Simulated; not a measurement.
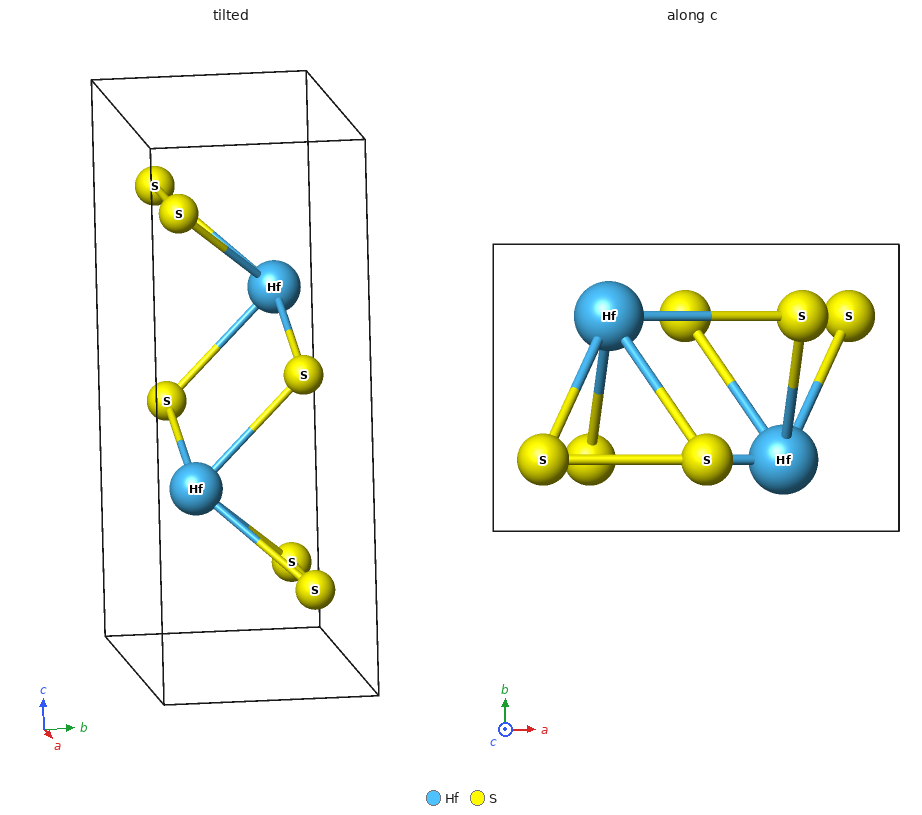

This ball-and-stick model is shown slightly off an axis and along the c axis. The parallelepiped is the conventional unit cell. Cell: a = 5.14 Å, b = 3.61 Å, c = 9.23 Å, α = 90.00°, β = 97.45°, γ = 90.00°.

Its origin is a structure listed in the Materials Project. Earlier steps of the study may have refined or changed the cell and positions. An electronic-structure calculation with the program was run on it.

Question: What can be read from this drawing?

Answer: The material is HfS$_{3}$. It is primitive monoclinic, space group P2_1/m (No. 11). The cell has 8 atoms, namely 2 Hf, 6 S. The neighbours of Hf are eight S at about 2.6 to 2.7 Å. S takes three kinds of site: 2e with two Hf and one S in a trigonal pyramidal arrangement (about 2.6 Å to Hf, 2.1 Å to S); 2e with four Hf at about 2.6 to 2.7 Å; 2e with two Hf and one S in a trigonal pyramidal arrangement (about 2.6 Å to Hf, 2.1 Å to S). Not all metal-metal contacts are counted. The bonds build HfS3 layers parallel to (001).

Level of theory and settings: unnamed code, DFT r2SCAN, scalar-relativistic, plane waves, PAW, wavefunction cutoff 500 eV, k-points about 0.22 Å⁻¹ apart, Gaussian smearing of 0.02 eV, no spin polarisation.

Question: What is the band gap, if any?

Answer: A semiconductor at this level, with a gap of 1.48 eV, indirect.

Question: What charge does Bader's analysis assign to each element?

Answer: Hf +2.19 e; S -1.15 to -0.52 e.

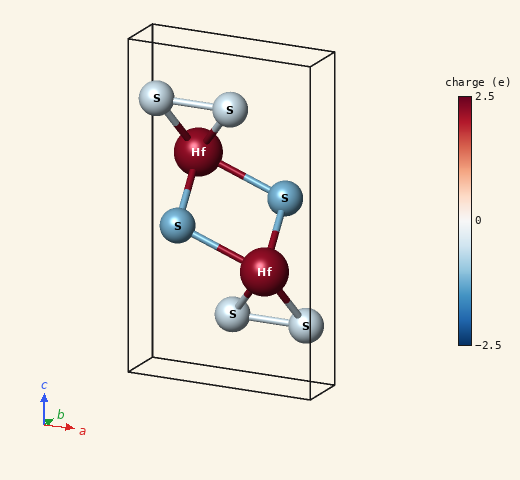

The atoms coloured by those charges. The run's cell of 8 atoms is drawn, so axes and origin can differ from the first picture.

Question: Can this geometry be taken as optimised?

Answer: Yes. All forces vanish to within 0.01 eV/Å. The pressure is 0.0 GPa, close to zero.

Timing: a run of the r2SCAN single point behind this (8 atoms in its input) took 2.8 min of wall time on 2 threads of Arm Neoverse V2, with a peak memory of 1.8 GiB. Launch command: `dft run input.yaml --threads 2 --pin off --max-ram 5120MiB --backend cpu --events-out ev --progress --plain --runs-dir out`. The host was shared, so the time is rough. The program was a development build.
